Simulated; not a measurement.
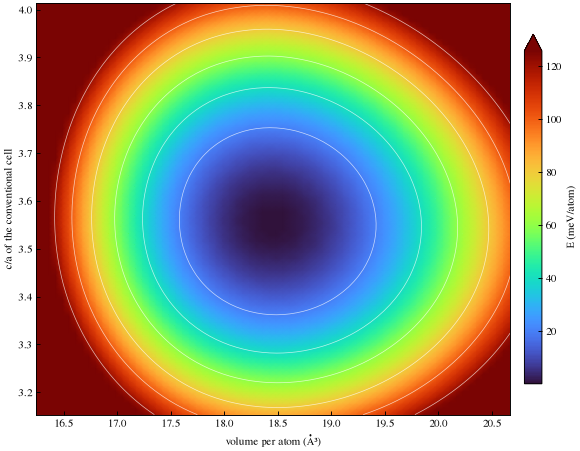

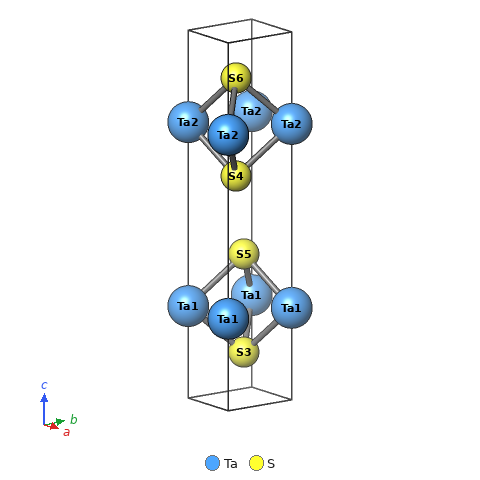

Energy landscape of TaS2 (P6_3/mmc, No. 194; 6 atoms in the cell). The energy is mapped over volume and the cell's shape. First axis: volume per atom. Second axis: c/a of the conventional cell. Nothing is relaxed (fractional coordinates fixed). Grid: 7 × 7 points. Points are written as (first, second). Energies: meV/atom, counted from the lowest grid point. Method: DFT PBE+D3(BJ), scalar-relativistic, plane waves, PAW. Settings: cutoff 420 eV, k-mesh 15×15×4 in the order of the run's cell vectors, gaussian smearing 0.15 eV, no spin polarisation.

In the figure: a smooth colour map with a few white contour lines, one colour for all values above the top of the scale. Between grid points the surface is interpolated. The second picture is the structure at the lowest point

**Where are the wells?**

The lowest grid point is at (18.46 Å³, 3.557). It is the only kind of minimum in the scanned range. The highest grid point, (16.24 Å³, 4.013), lies 238 meV/atom above the lowest. Round the minimum the two coordinates are nearly uncoupled.

Grid values (meV/atom):

```tsv
c/a of the conventional cell ↓, volume per atom →	16.24	16.98	17.72	18.46	19.20	19.93	20.67
4.013	238	156	113	102	116	151	203
3.855	184	101	57	45	59	93	145
3.703	154	69	24	11	24	58	109
3.557	145	60	14	0	12	45	95
3.417	156	71	25	10	21	54	103
3.282	187	101	55	40	50	82	130
3.153	231	147	101	86	97	128	176
```

The whole map (49 points run) took 11 min on 4 threads of Intel(R) Xeon(R) Processor @ 2.50GHz (Skylake/Cascade Lake), with other jobs on the host.
